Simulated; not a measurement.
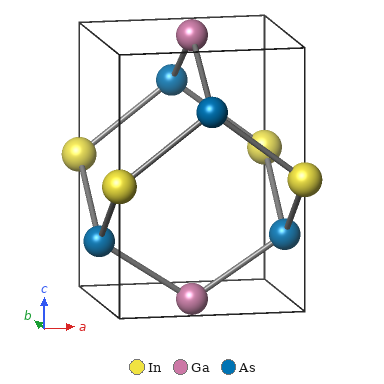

System: InGaAs₂, space group P-4m2 (No. 115). The picture shows the conventional cell.

The cell holds 4 atoms.

How it was computed, with an electronic-structure code: volume and cell lengths of one structure relaxed by several density functionals; plane waves with PAW datasets, Γ-centred k mesh. All runs: no spin polarisation.

occupations Gaussian; smearing width 0.1 eV.

The space group named is that of the starting cell.

Describe the result: the volume by functional. The cases: PBE; PBE+D3(BJ); PBEsol.

PBEsol gives 25.35 Å³/atom, PBE+D3(BJ) 25.61 Å³/atom and PBE 26.57 Å³/atom.

```json
{"functional": "PBE", "volume (Å³/atom)": "26.57"}
{"functional": "PBE+D3(BJ)", "volume (Å³/atom)": "25.61"}
{"functional": "PBEsol", "volume (Å³/atom)": "25.35"}
```

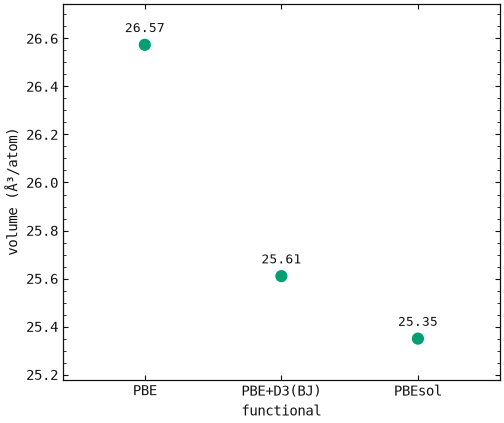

Note: the gap is small or closes, and spin-orbit coupling could change it.

Cost: 3 of the runs behind this (inputs of 4 atoms) took 51 to 80 s of wall time each, on one thread of AMD EPYC 9R45 (Zen 5) or Intel Xeon 6975P-C (Granite Rapids). The hosts were shared, so the times are rough. The program was a development build.
